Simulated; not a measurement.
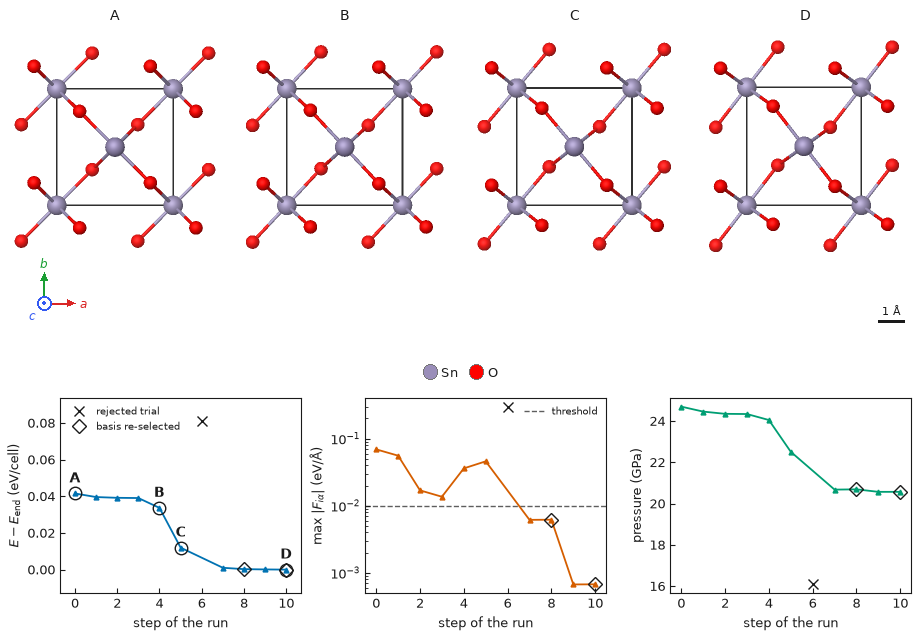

Frames of a relaxation of solid SnO2 (set up in Pnnm), marked on the history of the run. A ball-and-stick model of the cell of the calculation, seen along the c axis.

Case: volume × 0.91, shape and atoms relaxed.

The calculation used an electronic-structure code, DFT LDA, scalar-relativistic, plane waves, PAW. Settings: plane-wave cutoff 420 eV; k-point mesh 6 × 6 × 8; occupations gaussian; smearing width 0.02 eV; no spin polarisation; cell relaxed at fixed volume; force threshold 0.01 eV/Å; at most 30 steps.

> Describe the path.

The largest moves relative to the cell, 0.21 Å, are those of O atoms. Sn stays in place. The drawn cell changes at constant volume: a 4.553 → 4.479 Å (−1.6 %), b 4.559 → 4.621 Å (+1.4 %), c 3.120 → 3.128 Å (+0.3 %). Near-neighbour distances that change, for instance: O–Sn 1.968 → 1.982 Å, O–Sn 2.001 → 2.013 Å. The space group stays Pnnm (No. 58). The energy falls by 41.5 meV per cell of the calculation in 7 accepted moves (10 points after the start). The largest force component goes from 0.069 to 0.00068 eV/Å. The pressure goes from 24.70 to 20.57 GPa. The line search rejected the trial step at point 6 of the run, counted from 0. The SCF was repeated twice at an unchanged geometry on a basis and grid sized afresh for the cell, which shifted the energy by 0.7 meV per cell of the calculation at most. Energy changes below include the shifts from bases selected anew. From step 0 to 4: O atoms move most (0.05 Å), energy −7.9 meV per cell of the calculation. From step 4 to 5: O atoms move most (0.09 Å), energy −21.7 meV per cell of the calculation. From step 5 to 10: O atoms move most (0.07 Å), energy −12.0 meV per cell of the calculation.

The LDA fixed-volume relaxation behind this (6 atoms in its input) took 3 min on one thread of Intel Xeon at 2.5 GHz (Skylake/Cascade Lake), with a peak memory of 0.44 GiB. The command was `dft run input.yaml --threads 1 --pin off --max-ram 2560MiB --backend cpu --events-out ev --progress --plain --runs-dir out`. The host was shared with other jobs. The program was a development build.
